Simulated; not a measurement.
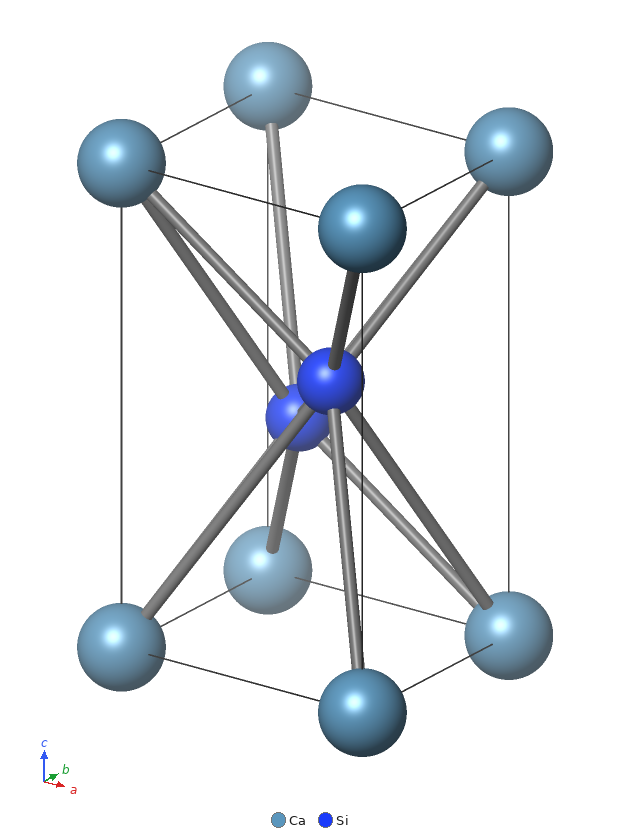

Shown here is a ball-and-stick view of the crystal, taken slightly off an axis. The lines enclose the conventional unit cell; boundary atoms appear with their images.

CaSi2, space group P-3m1 (No. 164), a = 3.894 Å, b = 3.894 Å, c = 4.929 Å, α = 90.00°, β = 90.00°, γ = 120.00°. Its origin is a structure as deposited in the Crystallography Open Database. Earlier steps of the study may have refined or changed the cell and positions. An electronic-structure calculation with the program was run on it.

This one geometry was computed with an electronic-structure code (DFT, plane waves, PAW) at three levels of theory: PBEsol, PBE and r2SCAN.

Question: Which level gives the highest pressure at this volume, and what does that say about its equilibrium volume?

Answer: Highest: PBE (0.0 GPa), which points to the largest equilibrium volume. Lowest, with the smallest volume: PBEsol (-1.9 GPa). Levels within 0.5 GPa of each other can't be told apart.

Question: How does the band gap change with the level of theory?

Answer: All levels give a metal.

Question: Collect the results in a table.

Answer:
| level | cutoff (eV) | k-mesh of the run's cell | gap (eV) | pressure (GPa) |
| --- | --- | --- | --- | --- |
| PBEsol | 420 | 12×12×10 | metal | -1.9 |
| PBE | 420 | 12×12×10 | metal | 0.0 |
| r2SCAN | 500 | 12×12×10 | metal | -0.5 |

Gaps are taken on the k-mesh, the band path or extra points of each run.

Wall times with 3 atoms in the input: PBEsol single point, 56 s; PBE single point, 58 s; r2SCAN single point, 90 s. They ran on one thread of Arm Neoverse V1. Launch command: `dft run input.yaml --threads 1 --pin off --max-ram 2560MiB --backend cpu --events-out ev --progress --plain --runs-dir out`. Each time covers all that its run computed. The hosts were shared, so the times are rough. The program was a development build.
